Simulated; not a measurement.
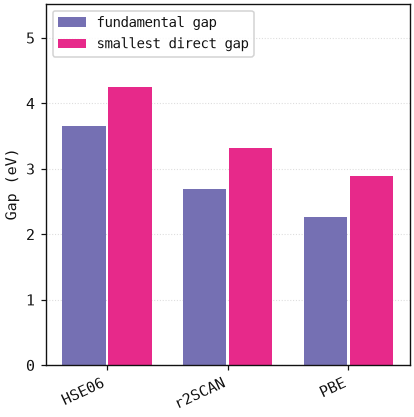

Gaps of Ta2O5, space group Cmmm, 7 atoms in the cell, at several levels of theory on one cell (plane waves and PAW; edges over the mesh and the special points).

Question: How does the gap depend on the level, and does its kind change?

Answer: In rising order: PBE 2.27 eV, r2SCAN 2.69 eV and HSE06 3.65 eV. It is indirect at every level.

Timing: 3 timed runs behind this (inputs of 7 atoms) needed 11 to 98 s of wall time each, on 4 threads of Arm Neoverse V1. The hosts were shared with other jobs. The program was a development build.
